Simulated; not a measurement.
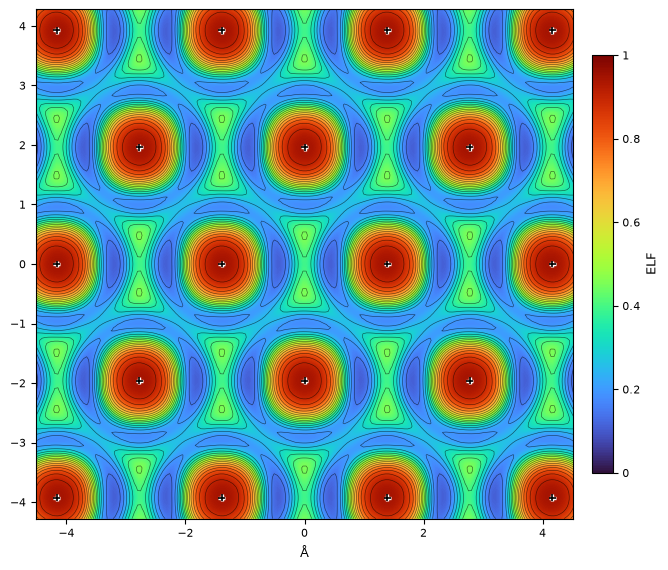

The electron localisation function on a plane through atoms (crosses mark nuclei in the plane).

Method: DFT PBEsol, scalar-relativistic, plane waves, PAW.

Candidates:
A. HfO₂, a = 4.83 Å, b = 4.83 Å, c = 3.21 Å, α = 90.00°, β = 90.00°, γ = 90.00°. Space group P4₂/mnm; a cell that goes back to a database of computed crystals (as listed there, or changed since), not necessarily the ambient phase.
B. Cr, a = 2.78 Å, b = 2.78 Å, c = 2.78 Å, α = 90.00°, β = 90.00°, γ = 90.00°. Space group Im-3m; computed pressure about 12 GPa in this cell; computed without spin polarisation.

Which system is this?

Answer. Candidate B: Cr on the (101̄) plane of the conventional cell, which holds Cr. Cr–Cr (2.41 Å): the ELF is about 0.25 at the midpoint: no localised pair shows between them.

Timing: two timed runs behind this took 8.1 s of wall time each, on 1 to 4 threads of AMD EPYC 9R45 (Zen 5) or Arm Neoverse V1. Of these: PBEsol cell relaxation, 8.1 s on 4 threads. The hosts were shared, and the program was a development build.
